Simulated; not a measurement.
**Single-point calculation, with input and output: PtTe2 (part 1 of 3)**

The run: single-point calculation of PtTe2 (3 atoms in the cell). Method and program: DFT LDA+U+J, spin-orbit coupling, plane waves, PAW, U = 7 eV, J = 0.9 eV on Pt atom 3 d.

The structure derives from an entry of the Crystallography Open Database. It belongs to a series of runs on one base structure; here: random orbitals: random, high filling. Figures and captions count atoms from 1; the log counts them from 0 in places.

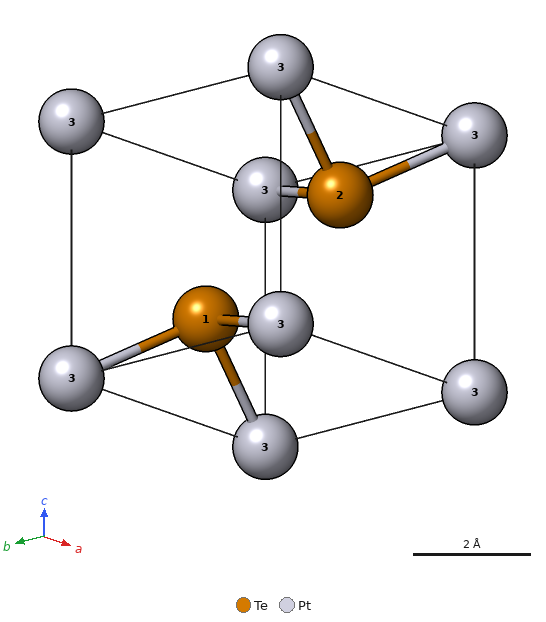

**Figure 1.** The structure as given in the input (ball-and-stick view of the cell of the calculation, seen at an oblique angle; atoms are numbered from 1 in the order of the input).

### The input
```yaml
crystal:
  lattice:
    - [4.01799945, 0.0, 0.0]
    - [-2.00899973, 3.4796896, 0.0]
    - [0.0, 0.0, 5.21199933]
  atoms:
    - { symbol: Te, position: [0.3333333333, 0.6666666667, 0.25] }
    - { symbol: Te, position: [0.6666666667, 0.3333333333, 0.75] }
    - { symbol: Pt, position: [0.0, 0.0, 0.0], spin: 4.0, spin_axis: [0.0, 0.0, 1.0] }
basis:
  ecutwfc: 420
  ecutrho_ratio: 4
kpoints:
  mp_grid: { grid: [6, 6, 4] }
hamiltonian:
  xc: lda
  hubbard:
    sites:
      - { site: 2, l: d, u: 7.0, j: 0.9, starting_ns: [{ occupation_matrix: s2 }] }
    occupation_matrices:
      s2:
        spinor_matrix:
          - [[0.97, 0.0], [0.0, 0.0], [0.0, 0.0], [0.0, 0.0], [0.0, 0.0], [0.0, 0.0], [0.0, 0.0], [0.0, 0.0], [0.0, 0.0], [0.0, 0.0]]
          - [[0.0, 0.0], [0.97, 0.0], [0.0, 0.0], [0.0, 0.0], [0.0, 0.0], [0.0, 0.0], [0.0, 0.0], [0.0, 0.0], [0.0, 0.0], [0.0, 0.0]]
          - [[0.0, 0.0], [0.0, 0.0], [0.97, 0.0], [0.0, 0.0], [0.0, 0.0], [0.0, 0.0], [0.0, 0.0], [0.0, 0.0], [0.0, 0.0], [0.0, 0.0]]
          - [[0.0, 0.0], [0.0, 0.0], [0.0, 0.0], [0.97, 0.0], [0.0, 0.0], [0.0, 0.0], [0.0, 0.0], [0.0, 0.0], [0.0, 0.0], [0.0, 0.0]]
          - [[0.0, 0.0], [0.0, 0.0], [0.0, 0.0], [0.0, 0.0], [0.97, 0.0], [0.0, 0.0], [0.0, 0.0], [0.0, 0.0], [0.0, 0.0], [0.0, 0.0]]
          - [[0.0, 0.0], [0.0, 0.0], [0.0, 0.0], [0.0, 0.0], [0.0, 0.0], [0.17048, 0.0], [-0.03342, 0.11253], [0.16096, 0.00425], [0.02332, -0.04749], [0.2599, 0.1013]]
          - [[0.0, 0.0], [0.0, 0.0], [0.0, 0.0], [0.0, 0.0], [0.0, 0.0], [-0.03342, -0.11253], [0.11157, 0.0], [-0.03257, -0.12131], [-0.04069, -0.00689], [0.01803, -0.21685]]
          - [[0.0, 0.0], [0.0, 0.0], [0.0, 0.0], [0.0, 0.0], [0.0, 0.0], [0.16096, -0.00425], [-0.03257, 0.12131], [0.19229, 0.0], [0.0236, -0.05145], [0.28086, 0.10101]]
          - [[0.0, 0.0], [0.0, 0.0], [0.0, 0.0], [0.0, 0.0], [0.0, 0.0], [0.02332, 0.04749], [-0.04069, 0.00689], [0.0236, 0.05145], [0.0386, 0.0], [0.00831, 0.09771]]
          - [[0.0, 0.0], [0.0, 0.0], [0.0, 0.0], [0.0, 0.0], [0.0, 0.0], [0.2599, -0.1013], [0.01803, 0.21685], [0.28086, -0.10101], [0.00831, -0.09771], [0.53706, 0.0]]
    ns_hold: until_converged
scf:
  occupations: { method: gaussian, width: 0.05 }
  lower_state_search: "off"
  max_iter: 150
output:
  forces: true
  stress: true
  eigenvalues: true
  populations: true
  hubbard: { sites: [{ site: 2, l: d }] }
  write_density: true
  write_potential: true
  elf: true
  volumetric_format: npy
magnetization:
  noncollinear: true
  spin_orbit: true
```

Machine: 4 threads of Arm Neoverse V1, 24 GiB of memory available, shared host.

Command:
```bash
dft run input.yaml --threads 4 --pin off --max-ram 6144MiB --backend cpu --events-out ev --progress --plain --runs-dir out
```

### Log
```
Warning: crystal.symmetry: narrowed to the stabiliser of the occupation matrices — unitary ops 6 → 2, anti-unitary 6 → 0; lowered by the specified shell (site 2, l: d); largest admitted image defect 4.4e-16, smallest excluded 3.8e-1 — at a splitting's scale: the group the occupation matrices' own texture admits
Warning: output.stress: scf.convergence.dr2_threshold = 1e-7 eV (the SCF's general default) is looser than the 3e-10 eV advised for a printed stress (1e-10 eV for each atom of the cell: 3). What an SCF threshold leaves in a stress goes as its square root, and in the free energy as the threshold itself, and one threshold admits the most on a small cell: of the crystals measured, under no hybrid functional and no lock of the moments, on runs that ended without the residual-converged pass, on stresses that held no estimate of that error, the worst erred by over 100 MPa in a component at 1e-7 eV an atom and by under 5 at 1e-10. Set scf.convergence.dr2_threshold to 3e-10 eV or tighter. The threshold is an SCF's pass mark: one that does not reach it within its budget of iterations ends unconverged, or closes short of it on a stop that the run arms, and scf.convergence.dr2_threshold's page says what that costs each kind of run
Te: projections on atomic orbitals take those of the free atom [Kr] 4d10 5s2 5p4, of charge +0.00 (hamiltonian.pseudopotentials.projection_atoms); the dataset's partial waves leave at most 2.3e-7 of an orbital's norm unspanned inside its sphere
Pt: projections on atomic orbitals take those of the free atom [Kr 4d10 4f14] 5s2 5p6 5d9 6s1, of charge +0.00 (hamiltonian.pseudopotentials.projection_atoms); the dataset's partial waves leave at most 4.2e-6 of an orbital's norm unspanned inside its sphere
Engine: dft, aarch64-unknown-linux-gnu
Pseudopotentials: kind: paw_fr
Pseudopotential: Te, paw_fr, valence charge 16, recommended cutoff 420 eV (normal), Te.paw#standard-fr
Pseudopotential: Pt, paw_fr, valence charge 18, recommended cutoff 420 eV (normal), Pt.paw#standard-fr
Functional definition: SPW92
  exchange = slater_x
  correlation = pw_c
Crystal: 3 atoms, lattice volume = 72.871 Å³
Basis set: ecut = 420 eV, 1409 PW (Γ)
Bands: 60, of which v1, the nominal top of the filled ones, is band 50 counted from 1 (49 counted from 0)
Symmetry: 2 space group operations
k-points: 76 of 144
Projection manifold: j_resolved (fully-relativistic pseudo-atomic orbitals)
Non-local potential: Te, projectors of the file, l = 0: 2, l = 1: 4, l = 2: 4, l = 3: 4
Non-local potential: Pt, projectors of the file, l = 0: 3, l = 1: 4, l = 2: 4, l = 3: 2
PAW form: soft (Blöchl's): semilocal exchange-correlation on the pseudo side does not see the compensation charge
PAW frozen core: Te, regenerated for the run's functional, and the local potential with it (the file was generated under x = pbe(κ = 0.804, μ = 0.2195149727645171), c = pbe(β = 0.06672455060314922))
PAW frozen core: Pt, regenerated for the run's functional, and the local potential with it (the file was generated under x = pbe(κ = 0.804, μ = 0.2195149727645171), c = pbe(β = 0.06672455060314922))
PAW one-centre angular grid: Te, 590 points (default); XC on 64 Gauss nodes
PAW one-centre angular grid: Pt, 590 points (default); XC on 64 Gauss nodes
Initial density: superposition of atomic densities (chi_scale 0.1, normalization cell)
Starting moments: Σ|m| = 4 μB on 1 of 3 sites
Initial wavefunctions: pseudopotential atomic-orbital guess
Functional: x = slater, c = lda
```

The run behind this (3 atoms in its input) took 2.4 min on 4 threads of Arm Neoverse V1. The machine was shared, and the program was a development build.
